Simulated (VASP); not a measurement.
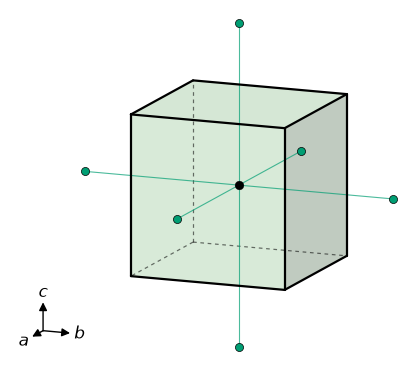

Crystal: ScAl, a cell listed in the Materials Project, as set up for an electronic-structure calculation. The Wigner–Seitz cell of the crystal's lattice, with lines to the lattice points that define its faces. The drawing is computed from the coordinates (standard cell, symmetry found to 0.002 Å).

a = 3.370 Å, b = 3.370 Å, c = 3.370 Å, α = 90.00°, β = 90.00°, γ = 90.00°; lattice centring P.

Describe the polyhedron.

A parallelepiped: 6 faces (6 with 4 edges), 12 edges, 8 vertices. Its volume is that of the primitive cell, 38.3 Å³.

Which lattice vectors do the faces bisect?

| example | length (Å) | faces | edges of each | area (Å²) |
| --- | --- | --- | --- | --- |
| a | 3.37 | 6 | 4 | 11.4 |

The PBE single point behind this (2 atoms in its input) took 18 s of wall time on one MPI rank of Intel Xeon Platinum 8488C (Sapphire Rapids). Command: `mpirun -np 1 vasp_std > vasp.out`. The host was shared, so the time is rough.
